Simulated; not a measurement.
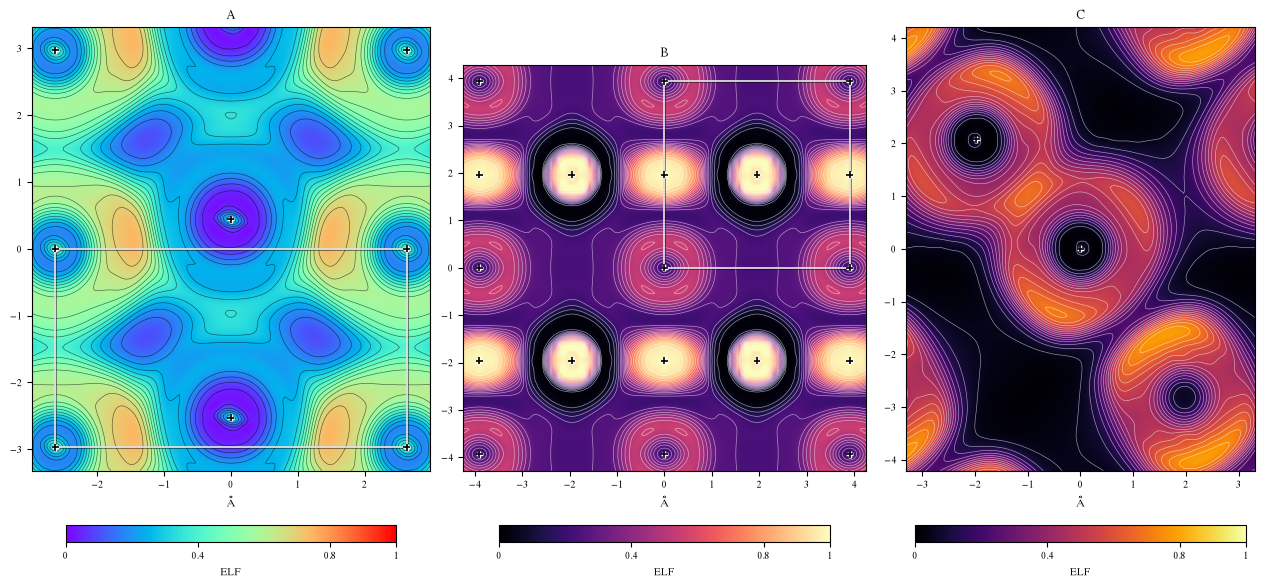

The ELF of 3 systems, each on a plane through atoms (crosses mark nuclei in the plane).

Theory: Kohn-Sham DFT of a periodic cell, HSE06 form with a typed share of exact exchange, built-in PAW.

System 1: Te, the (110) plane of the conventional cell. Space group P3₁21; not relaxed (largest force 0.4 eV/Å).

```cif
data_structure
_symmetry_space_group_name_H-M 'P 1'
_symmetry_Int_Tables_number 1
_cell_length_a 4.4540
_cell_length_b 4.4540
_cell_length_c 5.9240
_cell_angle_alpha 90.000
_cell_angle_beta 90.000
_cell_angle_gamma 120.000
_cell_volume 101.78
loop_
_atom_site_label
_atom_site_type_symbol
_atom_site_fract_x
_atom_site_fract_y
_atom_site_fract_z
_atom_site_occupancy
Te1 Te 0.73100 0.73100 0.00000 1
Te2 Te 0.00000 0.26900 0.66667 1
Te3 Te 0.26900 0.00000 0.33333 1
```

System 2: GaAs, the (100) plane of the conventional cell. Space group Imm2; a structure from a database of computed crystals, not necessarily the ambient phase; computed pressure about −5 GPa in this cell.

```xyz
4
Lattice="4.9561 0.0000 0.0000 0.0000 5.2634 0.0000 0.0000 0.0000 2.9697" Properties=species:S:1:pos:R:3 pbc="T T T"
As    0.0000    0.0000    2.8284
As    2.4781    2.6317    1.3435
Ga    0.0000    2.6317    0.3031
Ga    2.4781    0.0000    1.7879
```

System 3: LiHPd, the (11̄0) plane of the conventional cell. Space group P4/mmm; a structure from a database of computed crystals, not necessarily the ambient phase.

```
Pd Li H
1.0
     2.77947    0.00000    0.00000
     0.00000    2.77947    0.00000
     0.00000    0.00000    3.90432
Pd Li H
1 1 1
Cartesian
  0.0000 0.0000 0.0000
  1.3897 1.3897 1.9522
  1.3897 1.3897 0.0000
```

Match each panel to its system.

Answer. Panel A is system 2, GaAs: the plane holds As and Ga. Ga–As (2.67 Å): the ELF peaks at about 0.75 between the atoms. Panel B is system 3, LiHPd: the plane holds Pd, Li and H. Li–H (1.95 Å): the ELF climbs to about 1 towards the hydrogen. Panel C is system 1, Te: the plane holds Te. Te–Te (2.86 Å): the ELF peaks at about 0.70 between the atoms.

Timing: 3 timed runs behind this (inputs of 2 to 3 atoms) took 17 to 43 s of wall time each, on 2 threads of Intel Xeon at 2.7 GHz. Launch command: `dft run input.yaml --threads 2 --pin off --max-ram 5632MiB --backend cpu --events-out ev --progress --plain --runs-dir out`. The hosts were shared, so the times are rough. The program was a development build.
